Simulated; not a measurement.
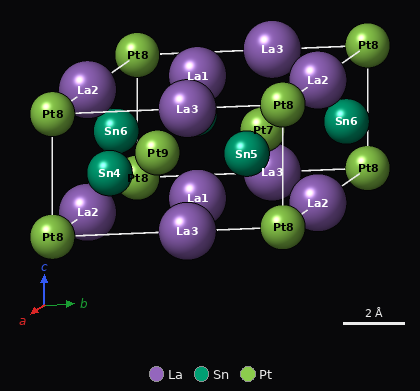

Fig. 1: The structure as given in the input (spheres-only view of the cell of the calculation, seen slightly off an axis; atoms are numbered from 1 in the order of the input).

## Single-point calculation, with input and output: LaSnPt

- system: LaSnPt (P-62m, 9 atoms in the cell)
- method: DFT PBE, scalar-relativistic, plane waves, PAW, no spin polarisation

The structure derives from a Materials Project entry. Figures and captions count atoms from 1; the log counts them from 0 in places.

Input file
```yaml
crystal:
  lattice:
    - [7.6874239552, 0.0, 0.0]
    - [-3.8437119776, 6.6575044348, 0.0]
    - [0.0, 0.0, 4.20614462]
  atoms:
    - { symbol: La, position: [0.41420372, 0.41420372, 0.0] }
    - { symbol: La, position: [0.58579628, 0.0, 0.0] }
    - { symbol: La, position: [0.0, 0.58579628, 0.0] }
    - { symbol: Sn, position: [0.0, 0.24826874, 0.5] }
    - { symbol: Sn, position: [0.75173126, 0.75173126, 0.5] }
    - { symbol: Sn, position: [0.24826874, 0.0, 0.5] }
    - { symbol: Pt, position: [0.33333333, 0.66666667, 0.5] }
    - { symbol: Pt, position: [0.0, 0.0, 0.0] }
    - { symbol: Pt, position: [0.66666667, 0.33333333, 0.5] }
basis:
  ecutwfc: 420
  fft_grid_basis: typed
kpoints:
  mp_grid: { grid: [6, 6, 8] }
hamiltonian:
  xc: pbe
  pseudopotentials: { kind: paw }
scf:
  occupations: { method: gaussian, width: 0.05 }
  n_extra_bands: 9
output:
  forces: true
  stress: false
  eigenvalues: true
  bader: false
  write_density: false
  volumetric_format: npy
  band_densities:
    - { e_range: [-0.25, 0.25] }
    - { e_range: [-1.2, 0.0] }
    - { e_range: [0.0, 1.2] }
    - { e_range: [-5.89, -3.91] }
    - { e_range: [-3.91, -1.96] }
    - { e_range: [-10.08, -7.32] }
    - { e_range: [-16.94, -16.26] }
  dos:
    e_range: [-30, 8]
    de: 0.02
    method: { smearing: { sigma: 0.03, scheme: gaussian } }
    projected: { site_lists: { La: [La], Pt: [Pt], Sn: [Sn] } }
checkpoint:
  read: start.run
  write: ck
  compress: false
  write_wavefunctions: false
  write_every: 100000
```

Run on 2 threads of Arm Neoverse N1, 98 GiB of memory available, shared host.

Command:
```bash
dft run input.yaml --threads 2 --pin off --max-ram 4096MiB --backend cpu --events-out ev --progress --plain --runs-dir out
```

Output
```
La: projections on atomic orbitals take those of the free atom [Kr 4d10] 4f0 5s2 5p6 5d1 6s2, of charge +0.00 (hamiltonian.pseudopotentials.projection_atoms); the dataset's partial waves leave at most 1.9e-5 of an orbital's norm unspanned inside its sphere
scf.n_extra_bands = 9 over 65 filled bands (N_el = 129.0): the run solves 74 bands
Engine: dft, aarch64-unknown-linux-gnu
Pseudopotentials: kind: paw
Pseudopotential: La, paw, valence charge 11, recommended cutoff 420 eV (normal), La.paw
Pseudopotential: Sn, paw, valence charge 14, recommended cutoff 420 eV (normal), Sn.paw
Pseudopotential: Pt, paw, valence charge 18, recommended cutoff 420 eV (normal), Pt.paw
Functional definition: PBE
  parameter kappa = 0.804
  parameter beta = 0.06672455060314922
  exchange = pbe_x(kappa = kappa, mu = beta*pi^2/3)
  correlation = pbe_c(beta = beta)
Crystal: 9 atoms, lattice volume = 215.267 Å³
Basis set: ecut = 420 eV, 4197 PW (Γ), exchange–correlation on 108×108×60 points (8 copies of the dense FFT grid, shifted against one another)
Bands: 74, of which v1, the nominal top of the filled ones, is band 65 counted from 1 (64 counted from 0)
Symmetry: 12 space group operations
Space group: P-62m (ITA 189), of the structure as read, at distance tolerance 6.0e-5 Å
k-points: 35 of 288 (time reversal used)
Non-local potential: La, projectors of the file, l = 0: 3, l = 1: 2, l = 2: 2, l = 3: 3
Non-local potential: Sn, projectors of the file, l = 0: 2, l = 1: 2, l = 2: 2, l = 3: 2
Non-local potential: Pt, projectors of the file, l = 0: 3, l = 1: 2, l = 2: 2, l = 3: 1
PAW form: soft (Blöchl's): semilocal exchange-correlation on the pseudo side does not see the compensation charge
PAW one-centre angular grid: La, 590 points (default); XC on 64 Gauss nodes
PAW one-centre angular grid: Sn, 590 points (default); XC on 64 Gauss nodes
PAW one-centre angular grid: Pt, 590 points (default); XC on 64 Gauss nodes
Initial density: read from a saved state, or passed on in memory by an earlier SCF of this step, an earlier step, the calling program or the single point that the run made first
Stability of the state it starts from, as read at its close in the unpolarized treatment: not read negative (Ritz values of 1 − χ₀K, real part plus size of imaginary part, from 1.1 to 1.3, by its mixing steps under the symmetry group of the SCF that read it)
Initial wavefunctions: pseudopotential atomic-orbital guess
Functional: x = pbe(κ = 0.804, μ = 0.2195149727645171), c = pbe(β = 0.06672455060314922)
iter 1 solved again at ethr=7.89e-7 eV; its pass at ethr=3.10e-3 eV (dr2=1.02e-3 eV) is discarded
SCF iter   1: F=—  HF=-74401.574560 eV  |F-HF|=—  |Δ(HF+E_count)|=         —  Δρ=4.95e-6  dr2=9.99e-8  ethr=7.89e-7  ⟨swp⟩=4.0  Hψ=18448  notcnv=0
eigensolver tolerance schedule: the retry pair's looser diagonalisation over-reported the residual by 10191.63 of it (diagonalisation noise at an unbounded share of the residual, at the tolerance the schedule requests for it); recorded, not acted on — ethr = c·dr2/N_el stays at c = 1.0e-1
preconditioner: auto → Kerker (q_TF=auto, 2.505 Å⁻¹)  [metal: Δε(μ)=0.004 eV  Ē_g=12.654 eV  σ=0.050 eV  W_gap=0.05  n_scr=68 (ndim 8)  ℏωp=25.2 eV  f_vac=0.000  D(μ)=6.42/eV (n_scr^D=44)]
SCF iter   2: F=—  HF=-74401.574478 eV  |F-HF|=—  |Δ(HF+E_count)|=   8.22e-5  Δρ=3.91e-6  dr2=5.26e-8  ethr=7.74e-11  ⟨swp⟩=14.1  Hψ=17092  notcnv=0
SCF iter   3: F=-74401.574478 eV  HF=-74401.574478 eV  |F-HF|=7.14e-9  |Δ(HF+E_count)|=   7.09e-9  Δρ=1.73e-6  dr2=1.08e-8  ethr=4.08e-11  ⟨swp⟩=3.0  Hψ=9765  notcnv=0
SCF 1 converged in 3 iterations: F = -74401.574478 eV  dr2 = 1.08e-8
  greatest PAW one-centre occupation: 1.000 electrons in one spin orbital (limit 2), on the Pt atom at site 8 (counted from 0), in its partial waves of l = 0
NSCF: frozen V_eff on 34 k-points
SCF converged after 3 iterations
Free energy (F): -74401.574478 eV
Harris-Foulkes:  -74401.574478 eV  (|F-HF|=7.14e-9)
Internal energy: -74401.566449 eV  (E = F + TS)
E sigma→0 (E₀):  -74401.570464 eV
Entropy (-TS):   -0.008029 eV (-0.892 meV/atom)
Fermi energy:    15.129086 eV
--- Per-component energies (eV) ---
  E_band       = -921.425230
  E_kinetic    = 3060.613259
  E_local      = -10017.669064  (includes V_loc(G=0)·N_el)
  E_nonlocal   = 790.042493
  E_hartree    = 4514.988302
  E_xc         = -2354.914685
  E_vxc        = -1645.263342  (∫ρ·V_xc dr)
  E_paw        = -57030.023344  (= ΣΔE_a)
  E_vpaw       = -2139.119094  (= ΣTr[D̂ρ^β])
  E_aug_tail   = 0.000605  (compensation charges beyond the density's cutoff)
  E_ewald      = -13364.604015
  E_smearing   = -0.008029  (= −TS)
  E_closure    = 0.000000  (closes the sum)
  Σ components = -74401.574478   (vs F -74401.574478, Δ=0.00e0)
--- Forces (eV/Å), atoms counted from 1 ---
  atom   1  La    -0.00622866    -0.01078835    -0.00000000
  atom   2  La     0.01245731     0.00000000     0.00000000
  atom   3  La    -0.00622866     0.01078835     0.00000000
  atom   4  Sn    -0.03260144     0.05646735    -0.00000000
  atom   5  Sn    -0.03260144    -0.05646735     0.00000000
  atom   6  Sn     0.06520288    -0.00000000    -0.00000000
  atom   7  Pt     0.00000000    -0.00000000    -0.00000000
  atom   8  Pt    -0.00000000     0.00000000     0.00000000
  atom   9  Pt     0.00000000     0.00000000     0.00000000
  max |Σ_I F_I| component: 4.63e-17 eV/Å
--- Band table (eV; the first three rows and the last of 35) ---
  k-point 0: bands = ["-83.7063", "-83.3593", "-83.3593", "-38.0310", "-37.8756", "-37.8756", "-37.6296", "-37.6295", "-37.5696", "-37.5696", "-37.5692", "-37.5692", "-17.6210", "-17.5688", "-17.5688", "-6.4331", "-6.4069", "-6.4038", "-6.4038", "-6.3861", "-6.3861", "-6.3615", "-6.3436", "-6.3436", "-6.3399", "-6.3399", "-6.3304", "-6.3272", "-6.3272", "-6.3020", "-1.7851", "-1.6385", "-1.6385", "-1.3783", "-1.2863", "-1.2270", "-1.2270", "-1.1758", "-1.1758", "5.0805", "7.7776", "7.7776", "9.2573", "10.7009", "10.8237", "10.8237", "11.0594", "11.0594", "11.3178", "11.4319", "11.4319", "11.4832", "11.5305", "11.5305", "11.8593", "12.0471", "12.0471", "12.2056", "12.2056", "12.4081", "12.4081", "14.5436", "15.2959", "15.2959", "15.4366", "15.4918", "16.1562", "16.1562", "16.2315", "16.5764", "16.5764", "16.6636", "16.7193", "16.7193"]
  k-point 1: bands = ["-83.7063", "-83.3593", "-83.3593", "-38.0311", "-37.8756", "-37.8756", "-37.6298", "-37.6297", "-37.5696", "-37.5696", "-37.5692", "-37.5692", "-17.6176", "-17.5666", "-17.5666", "-6.4314", "-6.4105", "-6.4033", "-6.4033", "-6.3850", "-6.3850", "-6.3589", "-6.3457", "-6.3457", "-6.3400", "-6.3400", "-6.3319", "-6.3250", "-6.3250", "-6.3018", "-1.7650", "-1.6275", "-1.6275", "-1.3758", "-1.3505", "-1.2725", "-1.2725", "-1.1733", "-1.1733", "5.2513", "7.7269", "7.7269", "9.4203", "10.6387", "10.6387", "10.8095", "11.2086", "11.2086", "11.2814", "11.3993", "11.5179", "11.5179", "11.6274", "11.6274", "11.7296", "11.9515", "11.9515", "12.3270", "12.3270", "12.5202", "12.5202", "13.6693", "15.1157", "15.1157", "15.5595", "15.7153", "16.0260", "16.0260", "16.2053", "16.5317", "16.5882", "16.5882", "16.7843", "16.8740"]
  k-point 2: bands = ["-83.7063", "-83.3593", "-83.3593", "-38.0316", "-37.8755", "-37.8755", "-37.6303", "-37.6301", "-37.5695", "-37.5695", "-37.5691", "-37.5691", "-17.6092", "-17.5612", "-17.5612", "-6.4274", "-6.4189", "-6.4021", "-6.4021", "-6.3820", "-6.3820", "-6.3527", "-6.3498", "-6.3498", "-6.3415", "-6.3415", "-6.3354", "-6.3196", "-6.3196", "-6.3013", "-1.7159", "-1.6012", "-1.6012", "-1.5229", "-1.3793", "-1.3793", "-1.3444", "-1.1674", "-1.1674", "5.7188", "7.5993", "7.5993", "9.8507", "10.5794", "10.5794", "10.7693", "10.9031", "11.2714", "11.2714", "11.3376", "11.5908", "11.5908", "11.6474", "11.6474", "11.8655", "11.8902", "11.8902", "12.5250", "12.5369", "12.5369", "12.9887", "12.9887", "14.6507", "14.6507", "15.1746", "15.9236", "16.0836", "16.1596", "16.1596", "16.5292", "16.5292", "16.7082", "16.9412", "16.9860"]
  k-point 34: bands = ["-83.7062", "-83.3593", "-83.3593", "-38.0322", "-37.8755", "-37.8755", "-37.6308", "-37.6308", "-37.5695", "-37.5693", "-37.5693", "-37.5691", "-17.5753", "-17.5753", "-17.5541", "-6.4273", "-6.4268", "-6.4027", "-6.4027", "-6.3853", "-6.3853", "-6.3493", "-6.3493", "-6.3434", "-6.3404", "-6.3404", "-6.3384", "-6.3125", "-6.3125", "-6.2970", "-1.6302", "-1.6302", "-1.5470", "-1.5470", "-1.5301", "-1.5230", "-1.2888", "-1.2888", "-1.2367", "6.4411", "7.5403", "7.5403", "10.0506", "10.3559", "10.3559", "10.9390", "10.9390", "11.1325", "11.5941", "11.5941", "11.6122", "11.6124", "11.7519", "11.7519", "11.8121", "11.8810", "12.1109", "12.1109", "13.0052", "13.0052", "13.0505", "13.0505", "13.5396", "14.3285", "14.7098", "14.7098", "15.2093", "15.2093", "16.0476", "16.4791", "16.9284", "16.9284", "16.9721", "16.9721"]
--- Band densities, each state counted as filled ---
  window                                       electrons  max residual (eV)  cut levels
  e_range: [-0.25, 0.25]                        1.347222             1.4e-4           0
  e_range: [-1.2, 0]                            4.937500             3.3e-6           0
  e_range: [0, 1.2]                             8.256944             1.4e-4           0
  e_range: [-5.89, -3.91]                      11.965278             2.2e-6           0
  e_range: [-3.91, -1.96]                      24.277778             2.3e-6           0
  e_range: [-10.08, -7.32]                      6.000000             1.3e-6           0
  e_range: [-16.94, -16.26]                    18.000000             1.0e-7           0
```

Key numbers

| quantity | value |
| --- | --- |
| outcome | converged |
| space group (tolerance 0.01 Å) | P-62m (189) |
| electrons treated | 129 |
| free energy | −74401.5745 eV |
| Fermi energy | 15.129 eV |
| gap on the k-point mesh | none (metallic) |
| largest force (length of the vector) | 0.065 eV/Å |
| wall time | 2.2 min (CPU time 4.3 min) |
| peak memory | 0.89 GiB |

Remarks

Spin–orbit coupling is left out, which matters for Pt.
